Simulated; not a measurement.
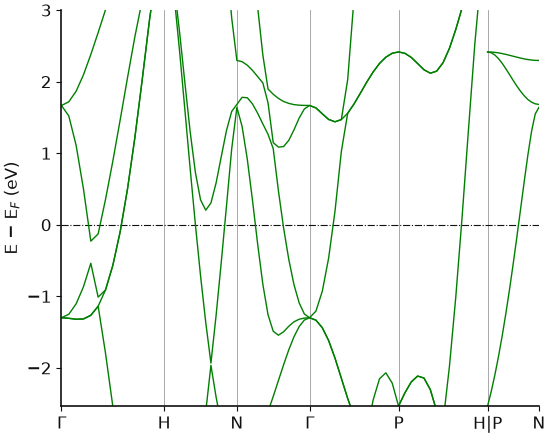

Band structure. Energies are counted from the Fermi level.

### What lattice type does the k path imply?

A body-centred cubic lattice: the path Γ–H–N–Γ–P–H|P–N runs through the special points of its Brillouin zone.

Structure: bcc Mo, space group Im-3m (No. 229), 1 atom in the primitive cell; cubic a = 3.168 Å.

BPBE, built-in PAW, no spin polarisation, no spin-orbit coupling, 12×12×12 k mesh, 420 eV cutoff, Fermi-Dirac smearing of 0.05 eV.

### Is there a gap at the Fermi level?

A metal: bands cross the Fermi level along this path.

The PAW data sets were made with another functional. Bands are joined in order of energy, so crossings between the computed points show as kinks or gaps.

The BPBE band structure behind this needed 0.84 s of wall time on 2 threads of Arm Neoverse V2, with a peak memory of 0.26 GiB. The host was shared with other jobs. The program was a development build.
